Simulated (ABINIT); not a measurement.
System: NbAs₂, space group C2/m (No. 12).

Input file:
```
# Datasets: one volume each
ndtset 7
scalecart1 3*0.9795861087
scalecart2 3*0.9864848297
scalecart3 3*0.9932883884
scalecart4 3*1.0000000000
scalecart5 3*1.0066227096
scalecart6 3*1.0131594038
scalecart7 3*1.0196128224

# Pseudopotentials
pp_dirpath "./"
pseudos "Nb.GGA_PBE-JTH.xml, As.GGA_PBE-JTH.xml"

# Structure
acell 3*1.0
rprim
     8.8514771677    -3.2087549596     0.0000000000
     8.8514771677     3.2087549596     0.0000000000
    -7.2394083189     0.0000000000    12.8374002887
ntypat 2
znucl 41 33
natom 6
typat 1 1 2 2 2 2
xred
     0.8426000000     0.8426000000     0.8035000000
     0.1574000000     0.1574000000     0.1965000000
     0.1400000000     0.1400000000     0.5280000000
     0.8600000000     0.8600000000     0.4720000000
     0.5941000000     0.5941000000     0.8916000000
     0.4059000000     0.4059000000     0.1084000000
chkprim 0
chksymtnons 0
tolsym 1.0e-6

# Plane-wave basis
ecut 16.0
pawecutdg 32.0
pawxcdev 0

# k points
kptopt 1
ngkpt 9 9 4
nshiftk 1
shiftk 0.0 0.0 0.0

# Exchange and correlation
ixc -116133

# Bands and occupations
nband 52
occopt 3
tsmear 0.00183747

# SCF cycle
nstep 100
tolvrs 1.0e-9

# Output
iomode 3
prtwf 0
prtden 0
prteig 0
prtebands 0
enunit 1
```

Launched with:
```bash
mpirun --bind-to none -np 4 abinit run.abi > log 2>&1
```

Computed with ABINIT 10.8.3: plane-wave DFT, no spin polarisation; energies at scaled volumes of the given cell, shape and fractions fixed, counted from the fit's minimum, third-order Birch-Murnaghan fit. Level: PBEsol.

```csv
setting,value
k mesh,9×9×4
occupations,Fermi–Dirac
smearing width,0.05 eV
potentials,JTH PAW PBE v2.0
wave cutoff,435.4 eV
program settings,ecut fine grid 870.764 eV
```

What does the calculation give for the energy and pressure against volume? The volume takes the values 16.93, 17.29, 17.65, 18.01, 18.37, 18.73, 19.09 Å³/atom.

A third-order Birch–Murnaghan fit gives V0 = 17.72 Å³/atom, B0 = 149 GPa and B′ = 4.5. The energy is 17.95 meV/atom at volume 16.93 Å³/atom and 43.02 meV/atom at 19.09 Å³/atom; the lowest computed point is at volume 17.65 Å³/atom (0.14 meV/atom), in a single well. The pressure falls from 7.34 GPa at volume 16.93 Å³/atom to −9.59 GPa at 19.09 Å³/atom, and changes sign near 17.70 Å³/atom.

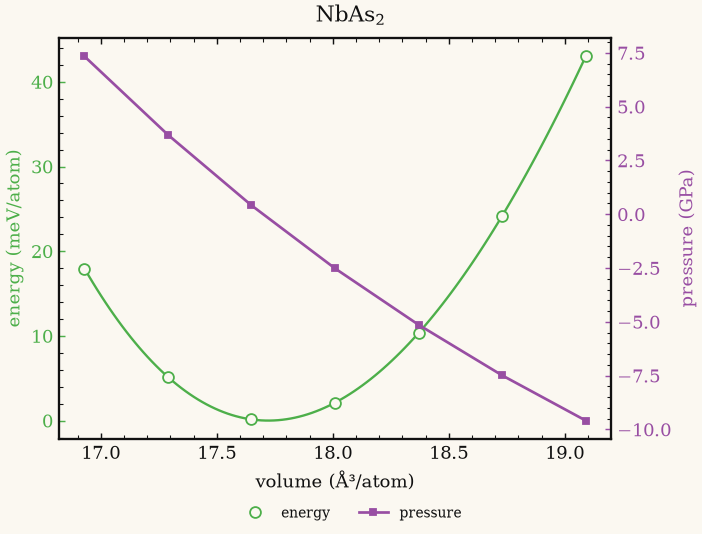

Keep in mind: pressures at fixed basis lie under the slope of the energies; the atomic fractions, and in a volume scan the shape, are frozen while scaling, which makes layered, chain and framework solids too stiff.

Timing: the PBEsol equation of state behind this (6 atoms in its input) needed 11 min of wall time on 4 MPI ranks of AMD EPYC 9R45 (Zen 5). The host was shared with other jobs.
